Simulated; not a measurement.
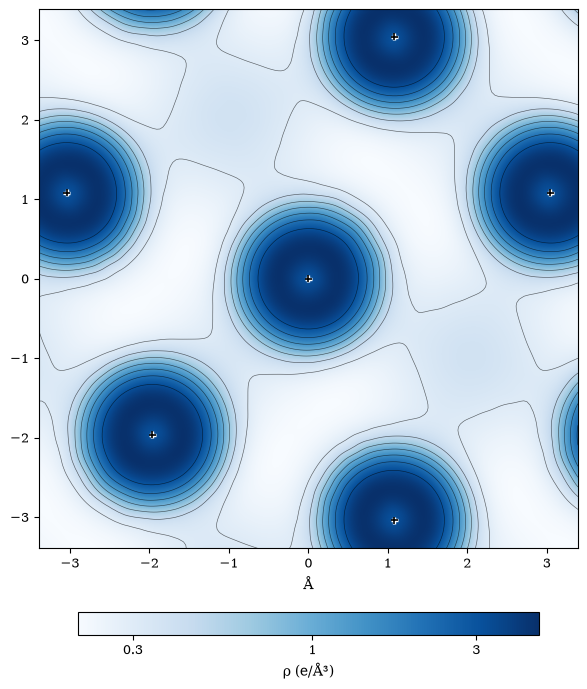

The valence charge density (pseudo) on a plane through atoms (crosses mark nuclei in the plane).

Computed with DFT PBE, scalar-relativistic, plane waves, PAW.

Candidates:
A. InGa₂N₃, a = 10.02 Å, b = 5.78 Å, c = 5.40 Å, α = 90.00°, β = 90.00°, γ = 90.00°. Space group Cmc2₁; a cell that goes back to a database of computed crystals (as listed there, or changed since), not necessarily the ambient phase.
B. Nb₄As₈H (slab), a = 3.41 Å, b = 5.02 Å, c = 32.32 Å, α = 90.00°, β = 90.00°, γ = 109.88°. Relaxed with some atoms or directions held in place (force components of up to 0.6 eV/Å remain); computed without spin polarisation.
C. Ta₂Co, a = 6.08 Å, b = 6.08 Å, c = 4.97 Å, α = 90.00°, β = 90.00°, γ = 90.00°. Space group I4/mcm; a cell that goes back to a database of computed crystals (as listed there, or changed since), not necessarily the ambient phase; computed pressure about 4 GPa in this cell; computed without spin polarisation.

Which candidate gave the map?

Candidate C: Ta₂Co on the (001) plane of the conventional cell, which holds Ta. Ta–Ta (2.78 Å): ρ at the midpoint is about 0.34 e/Å³.

Wall time of the runs: PBE single point (6 atoms), 30 s on one thread of Arm Neoverse V2; PBE cell relaxation (12 atoms), 2.4 min on 2 threads of Arm Neoverse V1; PBE relaxation (13 atoms), 23 min on 4 threads of Arm Neoverse V2. This isn't a like-for-like benchmark. The hosts were shared, and the program was a development build.
